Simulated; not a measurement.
## Geometry relaxation, with input and output: AlP (part 1 of 2)

System: AlP (slab, 8 atoms in the cell).
Method: DFT r2SCAN, scalar-relativistic, plane waves, PAW, no spin polarisation.

The structure derives from an entry of the Crystallography Open Database. The input holds or restrains some coordinates. It belongs to a series of runs on one base structure; here: clean slab, lower half held. Figures and captions count atoms from 1; the log counts them from 0 in places.

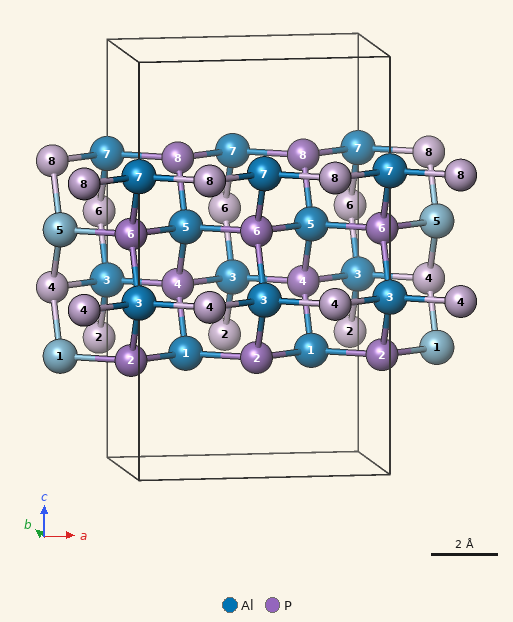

Fig. 1: The starting structure (ball-and-stick view of the 2 × 1 repeat of the cell, with the vacuum cut short, seen slightly off an axis; neighbours outside the cell are drawn fainter; atoms are numbered from 1 in the order of the input). An atom can appear more than once, as a periodic image.

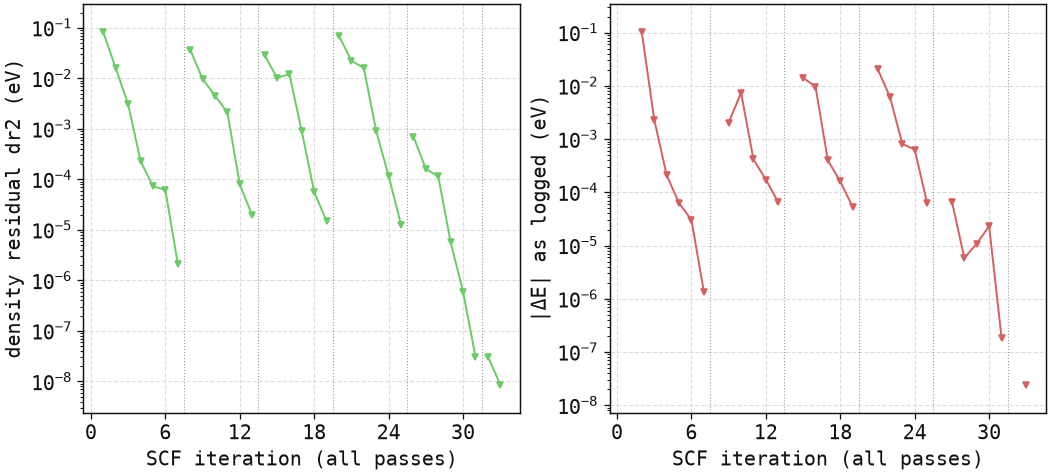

Fig. 2: Convergence of the self-consistent field: density residual dr2 and size of the energy change against the SCF iteration. Dotted lines part the SCF passes that the log prints in full.

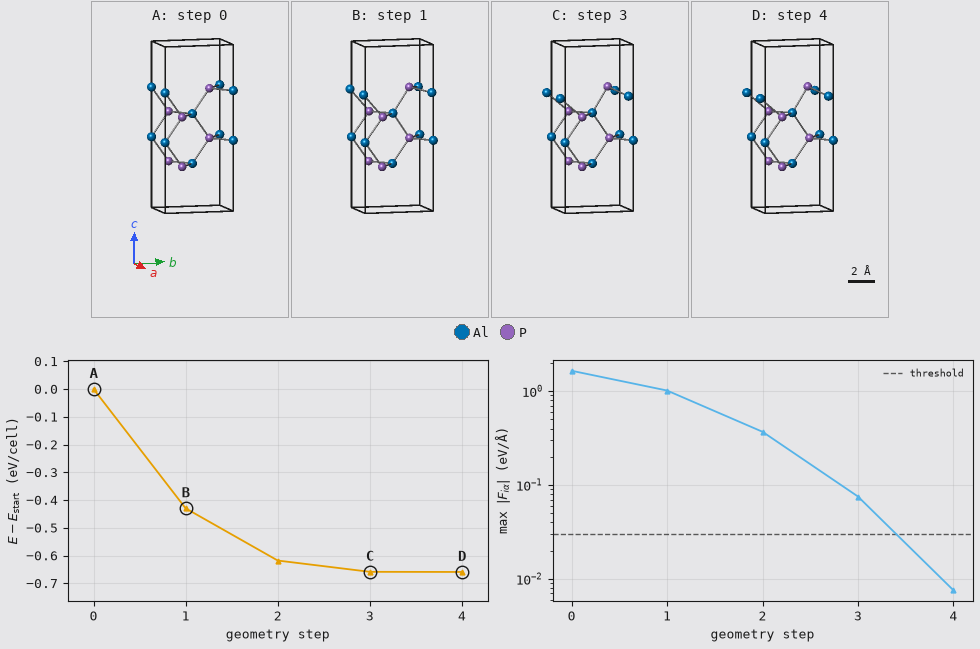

Fig. 3: Frames of the restrained relaxation (ball-and-stick view of the cell of the calculation, with the vacuum cut short, seen slightly off an axis) above the curves, on which the letters mark them (the first geometry is step 0 here and step 1 in the log).

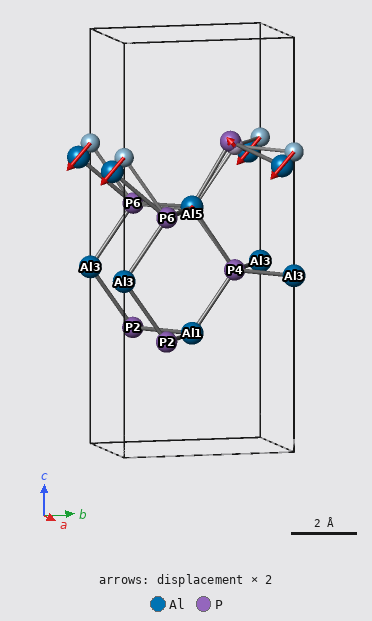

Fig. 4: Start (faint) and end (solid) with the displacements as red arrows, magnified 2 times (ball-and-stick view of the cell of the calculation, with the vacuum cut short, seen slightly off an axis). Over 4 geometry steps the energy falls by 0.659 eV per cell of the calculation. The largest force component left free by the constraints goes from 1.7 to 0.0076 eV/Å. The largest move is that of Al7, 0.57 Å. By element the largest moves are Al 0.57 Å, P 0.20 Å. The cell stays as it was. Among the contacts that change: P4–Al5 2.372 → 2.437 Å, Al7–P8 2.372 → 2.311 Å, P6–Al7 2.372 → 2.315 Å, Al3–P6 2.372 → 2.389 Å. Among the angles that change: Al5–P8–Al7 109.5° → 92.5°, Al3–P6–Al7 109.5° → 95.0°, P6–Al7–P8 109.5° → 122.1°. (Atoms are counted from 1 in the order of the input.)

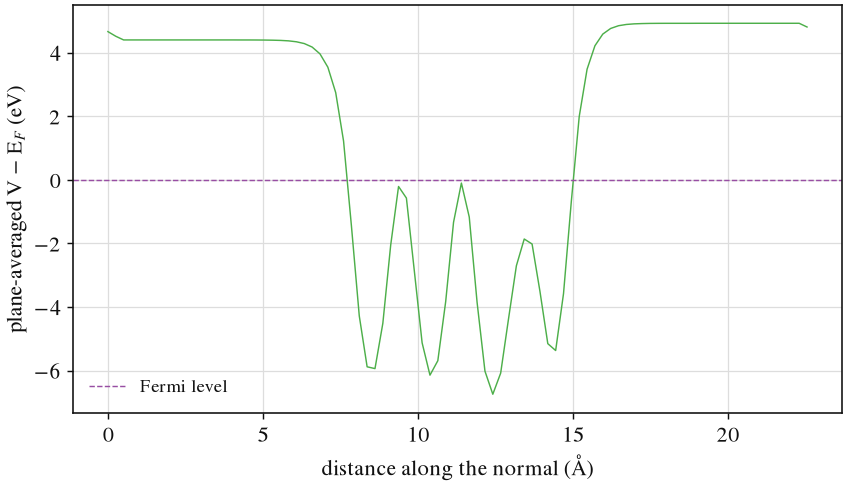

Fig. 5: Plane average of the electrostatic potential energy of an electron across the cell, from the Fermi level. The vacuum level lies 4.92 eV above the Fermi level on the upper side and 4.40 eV on the lower.

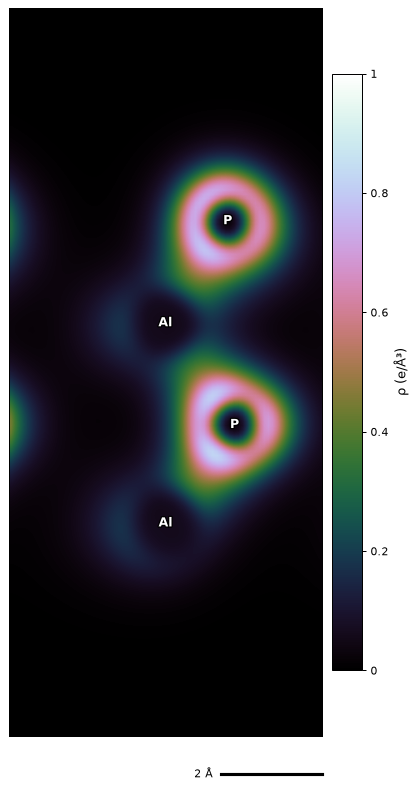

Fig. 6: Valence charge density (pseudo) on the (100) plane of the calculation cell, a cut from vacuum to vacuum. Atoms in the plane: Al and P. Al–P (2.36 Å): the density is about 0.51 e/Å³ at the midpoint. Al–P (2.44 Å): ρ is about 0.47 e/Å³ halfway. The density dies away to nearly zero in the vacuum. The plotted fields are those of the smooth pseudo-waves, so they aren't physical inside the PAW spheres.

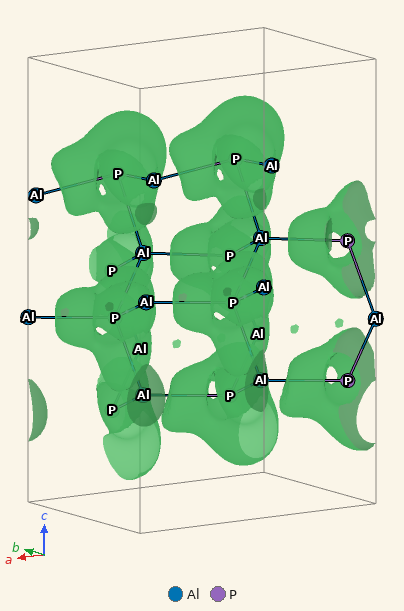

Fig. 7: Isosurface of the ELF at 0.75 (green), seen at an oblique angle. Core shells and regions of very low density are left out. Sticks mark near contacts. Al–P (2.36 Å): the ELF peaks at about 0.90 between the atoms (a covalent bond).

These pictures come from the run below.

## The input
```yaml
crystal:
  lattice:
    - [3.8738995424, 0.0, 0.0]
    - [0.0, 5.4785212721, 0.0]
    - [0.0, 0.0, 22.8108493136]
  atoms:
    - { symbol: Al, position: [0.5, 0.5, 0.3726297028] }
    - { symbol: P, position: [0.0, 0.25, 0.3726297028] }
    - { symbol: Al, position: [0.0, 0.0, 0.4575432343] }
    - { symbol: P, position: [0.5, 0.75, 0.4575432343] }
    - { symbol: Al, position: [0.5, 0.5, 0.5424567657] }
    - { symbol: P, position: [0.0, 0.25, 0.5424567657] }
    - { symbol: Al, position: [0.0, 0.0, 0.6273702972] }
    - { symbol: P, position: [0.5, 0.75, 0.6273702972] }
basis:
  ecutwfc: 500
kpoints:
  mp_grid: { grid: [7, 5, 1] }
hamiltonian:
  xc: r2scan
scf:
  occupations: { method: gaussian, width: 0.05 }
output:
  forces: true
  eigenvalues: true
  write_density: true
  write_potential: true
  elf: true
  volumetric_format: npy
relax:
  adjacent_minimum: "off"
  f_tol: 0.03
  max_steps: 70
  constraints: [{ sites: [0, 1, 2, 3] }]
efield:
  axis: 3
  dipole_correction: true
  ramp_width: 0.04
```

Launch command:
```bash
dft run input.yaml --threads 2 --pin off --max-ram 5120MiB --backend cpu --events-out ev --progress --plain --runs-dir out
```

## Log
```
Engine: dft, x86_64-unknown-linux-gnu
Pseudopotentials: kind: paw
Pseudopotential: Al, paw, valence charge 3, recommended cutoff 500 eV (meta_gga), Al.paw
Pseudopotential: P, paw, valence charge 5, recommended cutoff 500 eV (meta_gga), P.paw
Functional definition: r2SCAN
  parameter k0 = 0.174
  parameter k1 = 0.065
  parameter a1 = 4.9479
  exchange = r2scan_x(k0 = k0, k1 = k1, a1 = a1)
  correlation = r2scan_c
Crystal: 8 atoms, lattice volume = 484.120 Å³
Basis set: ecut = 500 eV, 12267 PW (Γ), exchange–correlation on 120×160×720 points (64 copies of the dense FFT grid, shifted against one another)
Bands: 24, of which v1, the nominal top of the filled ones, is band 16 counted from 1 (15 counted from 0)
Symmetry: 2 space group operations
k-points: 12 of 35 (time reversal used)
Non-local potential: Al, projectors of the file, l = 0: 2, l = 1: 2, l = 2: 1
Non-local potential: P, projectors of the file, l = 0: 2, l = 1: 2, l = 2: 2
PAW form: soft (Blöchl's): semilocal exchange-correlation on the pseudo side does not see the compensation charge
PAW frozen core: Al, regenerated for the run's functional (the file was generated under x = pbe(κ = 0.804, μ = 0.2195149727645171), c = pbe(β = 0.06672455060314922))
PAW frozen core: P, regenerated for the run's functional (the file was generated under x = pbe(κ = 0.804, μ = 0.2195149727645171), c = pbe(β = 0.06672455060314922))
PAW one-centre angular grid: Al, 302 points (default); XC on 160 Gauss nodes
PAW one-centre angular grid: P, 302 points (default); XC on 160 Gauss nodes
Initial density: superposition of atomic densities (neutral atoms: chi_scale 0, normalization atom), corrected by the library's trained network
Initial wavefunctions: pseudopotential atomic-orbital guess
Functional: x = r2scan, c = r2scan; τ floored in thin density (d = 2e-4 eV/Å³)
SCF iter   1: F=—  HF=-5200.060531 eV  |F-HF|=—  |Δ(HF+E_count)|=         —  Δρ=3.01e-3  dr2=8.12e-2  dr2_τ=4.50e-2  ethr=1.77e-3  p=0.000 e·Å  D=4.23e-14 V/Å  ΔV_dip=-0.00 eV  dr2_dipole=3.29e-8  V_vac-E_F(+/−)=4.43/4.43 eV  ⟨swp⟩=10.5  Hψ=2239  notcnv=0  defer=8
efield: sawtooth ramp at fractional position 0.9800 (placed from the atoms, in the widest stretch of the axis that holds none; the zero of the levels goes with the place), width 0.0400; the density the first Hamiltonian is built on has a dipole p = 0.000 e·Å; the dipole correction subtracts the counter field D = 4.23e-14 V/Å, which shifts the + side's vacuum level by -0.00 eV against the − side's; the planar-averaged density in the ramp window peaks in size at 5.4e-6 e/Å³
preconditioner: auto → Resta (q_TF=auto, 1.735 Å⁻¹)  ε∞=2.4  [insulator: Δε(μ)=1.457 eV  Ē_g=8.142 eV  σ=0.050 eV  W_gap=1.00  n_scr=40 (ndim 8)  ℏωp=9.5 eV  f_vac=0.556  D(μ)=0.00/eV (n_scr^D=0)  ε∞_Penn≈2.4  vacuum switching on, ρ_ref=4.8e-3 e/Å³]
SCF iter   2: F=—  HF=-5200.161628 eV  |F-HF|=—  |Δ(HF+E_count)|=   1.01e-1  Δρ=1.67e-3  dr2=1.59e-2  dr2_τ=2.27e-4  ethr=2.54e-4  p=0.000 e·Å  D=3.48e-5 V/Å  ΔV_dip=-0.00 eV  dr2_dipole=1.67e-7  V_vac-E_F(+/−)=4.40/4.40 eV  ⟨swp⟩=3.9  Hψ=691  notcnv=0  defer=29
SCF iter   3: F=—  HF=-5200.163963 eV  |F-HF|=—  |Δ(HF+E_count)|=   2.33e-3  Δρ=5.61e-4  dr2=3.06e-3  dr2_τ=6.72e-5  ethr=4.97e-5  p=-0.000 e·Å  D=-1.09e-4 V/Å  ΔV_dip=0.00 eV  dr2_dipole=1.92e-6  V_vac-E_F(+/−)=4.42/4.42 eV  ⟨swp⟩=2.8  Hψ=484  notcnv=0  defer=29
SCF iter   4: F=—  HF=-5200.164172 eV  |F-HF|=—  |Δ(HF+E_count)|=   2.10e-4  Δρ=1.29e-4  dr2=2.31e-4  dr2_τ=5.71e-6  ethr=9.57e-6  p=0.001 e·Å  D=2.20e-4 V/Å  ΔV_dip=-0.01 eV  dr2_dipole=7.55e-6  V_vac-E_F(+/−)=4.39/4.40 eV  ⟨swp⟩=2.4  Hψ=412  notcnv=0  defer=29
SCF iter   5: F=—  HF=-5200.164235 eV  |F-HF|=—  |Δ(HF+E_count)|=   6.29e-5  Δρ=6.30e-5  dr2=7.28e-5  dr2_τ=9.44e-7  ethr=7.21e-7  p=-0.001 e·Å  D=-3.12e-4 V/Å  ΔV_dip=0.01 eV  dr2_dipole=1.49e-5  V_vac-E_F(+/−)=4.40/4.39 eV  ⟨swp⟩=2.8  Hψ=501  notcnv=0  defer=29
SCF iter   6: F=—  HF=-5200.164266 eV  |F-HF|=—  |Δ(HF+E_count)|=   3.03e-5  Δρ=3.58e-5  dr2=6.19e-5  dr2_τ=1.87e-7  ethr=2.27e-7  p=0.001 e·Å  D=3.95e-4 V/Å  ΔV_dip=-0.01 eV  dr2_dipole=2.35e-5  V_vac-E_F(+/−)=4.39/4.40 eV  ⟨swp⟩=2.2  Hψ=365  notcnv=0  defer=29
SCF iter   7: F=-5200.164266 eV  HF=-5200.164264 eV  |F-HF|=1.83e-6  |Δ(HF+E_count)|=   1.36e-6  Δρ=1.42e-5  dr2=2.15e-6  dr2_τ=3.76e-8  ethr=7.03e-8  p=0.000 e·Å  D=3.43e-5 V/Å  ΔV_dip=-0.00 eV  dr2_dipole=1.89e-7  V_vac-E_F(+/−)=4.39/4.39 eV  ⟨swp⟩=21.2  Hψ=3224  notcnv=0
SCF 1 converged in 7 iterations: F = -5200.164266 eV  dr2 = 2.15e-6
  greatest PAW one-centre occupation: 0.783 electrons in one spin orbital (limit 2), on the P atom at site 7 (counted from 0), in its partial waves of l = 0
relax step   1: F+E_penalty+E_count = -5200.16426606 eV  Δ(F+E_penalty+E_count) = +0.000e0 eV  max|allowed force component| = 1.651e0 eV/Å  Δτ_max = 0.0000 Å  (7 SCF iters, dr2 threshold 2.25e-5 eV, accepted)
Initial density: handed on by an earlier stage of this run
Initial wavefunctions: those handed on with the density
iter 1 solved again at ethr=1.20e-4 eV; its pass at ethr=3.10e-3 eV (dr2=3.86e-2 eV) is discarded
SCF iter   1: F=—  HF=-5200.588530 eV  |F-HF|=—  |Δ(HF+E_count)|=         —  Δρ=2.33e-3  dr2=3.70e-2  dr2_τ=1.08e-2  ethr=1.20e-4  p=0.000 e·Å  D=3.43e-5 V/Å  ΔV_dip=-0.00 eV  dr2_dipole=7.29e-4  V_vac-E_F(+/−)=4.35/4.35 eV  ⟨swp⟩=2.0  Hψ=1618  notcnv=0  defer=27
efield: sawtooth ramp at fractional position 0.9800 (handed on by an earlier solve), width 0.0400; the density the first Hamiltonian is built on has a dipole p = 0.000 e·Å; the dipole correction subtracts the counter field D = 3.43e-5 V/Å, which shifts the + side's vacuum level by -0.00 eV against the − side's; the planar-averaged density in the ramp window peaks in size at 4.3e-8 e/Å³
preconditioner: auto → Resta (q_TF=auto, 1.735 Å⁻¹)  ε∞=2.4  [insulator: Δε(μ)=1.452 eV  Ē_g=8.212 eV  σ=0.050 eV  W_gap=1.00  n_scr=40 (ndim 8)  ℏωp=9.5 eV  f_vac=0.564  D(μ)=0.00/eV (n_scr^D=0)  ε∞_Penn≈2.4  vacuum switching on, ρ_ref=4.9e-3 e/Å³]
SCF iter   2: F=—  HF=-5200.586485 eV  |F-HF|=—  |Δ(HF+E_count)|=   2.04e-3  Δρ=1.27e-3  dr2=9.75e-3  dr2_τ=8.69e-5  ethr=1.16e-4  p=-0.015 e·Å  D=-5.56e-3 V/Å  ΔV_dip=0.13 eV  dr2_dipole=1.50e-5  V_vac-E_F(+/−)=4.49/4.36 eV  ⟨swp⟩=3.2  Hψ=521  notcnv=0  defer=27
SCF iter   3: F=—  HF=-5200.593865 eV  |F-HF|=—  |Δ(HF+E_count)|=   7.38e-3  Δρ=4.47e-4  dr2=4.54e-3  dr2_τ=4.87e-5  ethr=3.05e-5  p=-0.017 e·Å  D=-6.43e-3 V/Å  ΔV_dip=0.15 eV  dr2_dipole=1.29e-3  V_vac-E_F(+/−)=4.52/4.37 eV  ⟨swp⟩=2.0  Hψ=494  notcnv=0  defer=27
SCF iter   4: F=—  HF=-5200.594281 eV  |F-HF|=—  |Δ(HF+E_count)|=   4.16e-4  Δρ=2.02e-4  dr2=2.12e-3  dr2_τ=6.05e-6  ethr=1.42e-5  p=-0.036 e·Å  D=-1.36e-2 V/Å  ΔV_dip=0.31 eV  dr2_dipole=8.55e-4  V_vac-E_F(+/−)=4.67/4.36 eV  ⟨swp⟩=2.4  Hψ=422  notcnv=0  defer=27
SCF iter   5: F=—  HF=-5200.594108 eV  |F-HF|=—  |Δ(HF+E_count)|=   1.73e-4  Δρ=8.90e-5  dr2=7.93e-5  dr2_τ=8.22e-7  ethr=6.61e-6  p=-0.030 e·Å  D=-1.12e-2 V/Å  ΔV_dip=0.26 eV  dr2_dipole=1.69e-6  V_vac-E_F(+/−)=4.63/4.37 eV  ⟨swp⟩=1.8  Hψ=316  notcnv=0  defer=27
SCF iter   6: F=-5200.594182 eV  HF=-5200.594173 eV  |F-HF|=8.47e-6  |Δ(HF+E_count)|=   6.52e-5  Δρ=3.71e-5  dr2=1.93e-5  dr2_τ=1.91e-7  ethr=2.48e-7  p=-0.030 e·Å  D=-1.14e-2 V/Å  ΔV_dip=0.26 eV  dr2_dipole=3.34e-8  V_vac-E_F(+/−)=4.63/4.37 eV  ⟨swp⟩=24.1  Hψ=3817  notcnv=0
SCF 2 converged in 6 iterations: F = -5200.594182 eV  dr2 = 1.93e-5
  greatest PAW one-centre occupation: 0.786 electrons in one spin orbital (limit 2), on the P atom at site 7 (counted from 0), in its partial waves of l = 0
relax step   2: F+E_penalty+E_count = -5200.59418168 eV  Δ(F+E_penalty+E_count) = -4.299e-1 eV  max|allowed force component| = 1.017e0 eV/Å  Δτ_max = 0.1928 Å  (6 SCF iters, dr2 threshold 1.00e-4 eV, accepted)
```

A run of the r2SCAN relaxation behind this (8 atoms in its input) took 75 s of wall time on 2 threads of Intel Xeon 6975P-C (Granite Rapids), with a peak memory of 1.4 GiB. The host was shared, and the program was a development build.
